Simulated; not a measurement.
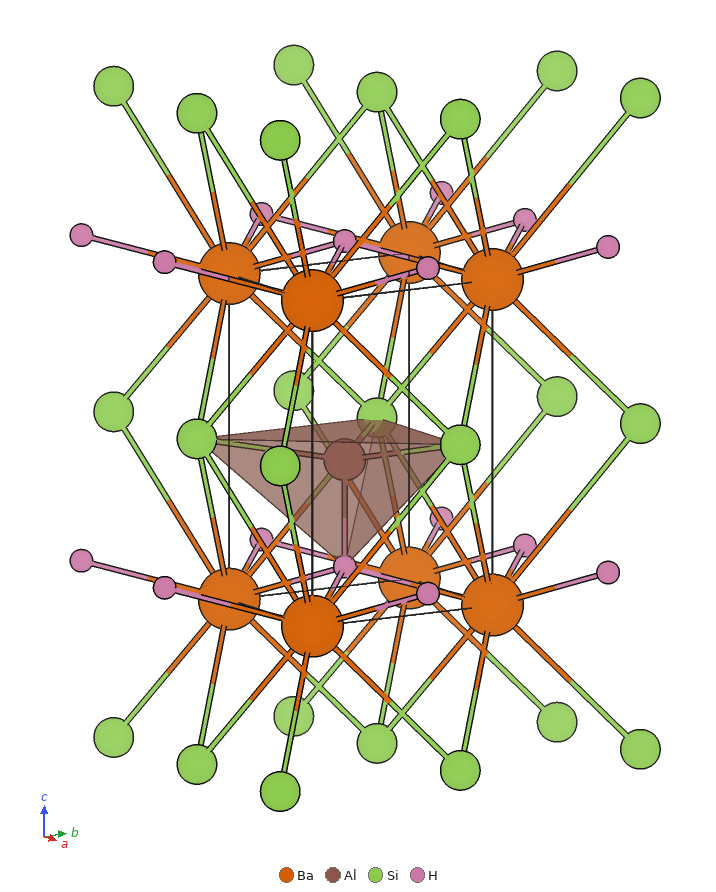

The figure gives a polyhedral picture of the atoms, viewed slightly off an axis. One conventional unit cell is framed, with atoms on its boundary repeated. A few atoms beyond the faces are included.

BaAlSiH, space group P3m1 (No. 156), a = 4.319 Å, b = 4.319 Å, c = 5.253 Å, α = 90.00°, β = 90.00°, γ = 120.00°. The structure was taken from a structure listed in the Materials Project. Earlier steps of the study may have refined or changed the cell and positions. An electronic-structure calculation with the program was run on it.

This one geometry was computed with an electronic-structure code (DFT, plane waves, PAW) at six levels of theory: LDA, dielectric-dependent PBE0 (fraction 1/eps_inf of PBE), HSE06, PBE, PBE with spin-orbit coupling and r2SCAN. It was relaxed beforehand with r2SCAN.

> Which level gives the highest pressure at this volume, and what does that say about its equilibrium volume?

Highest: dielectric-dependent PBE0 (fraction 1/eps_inf of PBE) (-0.1 GPa), PBE (0.1 GPa), PBE with spin-orbit coupling (0.1 GPa) and r2SCAN (0.0 GPa), which points to the largest equilibrium volume. Lowest, with the smallest volume: LDA (-3.0 GPa). Levels within 0.5 GPa of each other can't be told apart.

> How does the band gap change with the level of theory?

LDA: a gap of 0.65 eV, indirect; PBE with spin-orbit coupling: a gap of 0.73 eV, indirect; PBE: a gap of 0.78 eV, indirect; r2SCAN: a gap of 0.97 eV, indirect; dielectric-dependent PBE0 (fraction 1/eps_inf of PBE): a gap of 1.03 eV, indirect; HSE06: a gap of 1.20 eV, indirect.

> Collect the results in a table.

| level | cutoff (eV) | k-mesh of the run's cell | gap (eV) | pressure (GPa) |
| --- | --- | --- | --- | --- |
| LDA | 420 | 12×12×6 | 0.65 | -3.0 |
| dielectric-dependent PBE0 (fraction 1/eps_inf of PBE) | 420 | 6×6×4 | 1.03 | -0.1 |
| HSE06 | 420 | 6×6×4 | 1.20 | -0.4 |
| PBE | 420 | 12×12×6 | 0.78 | 0.1 |
| PBE with spin-orbit coupling | 420 | 12×12×6 | 0.73 | 0.1 |
| r2SCAN | 500 | 12×12×6 | 0.97 | 0.0 |

Gaps are taken on the k-mesh, the band path or extra points of each run.

Cost: 6 timed runs behind this (inputs of 4 atoms) needed 10 s to 3.7 min of wall time each (median 34 s), on 2 threads of Arm Neoverse V1. For example: LDA single point, 10 s; PBE band structure, 13 s; r2SCAN single point, 23 s; HSE06 single point, 2.6 min. Launch command: `dft run input.yaml --threads 2 --pin off --max-ram 2211MiB --backend cpu --events-out ev --progress --plain --runs-dir out`. This isn't a like-for-like benchmark. The hosts were shared, so the times are rough. The program was a development build.
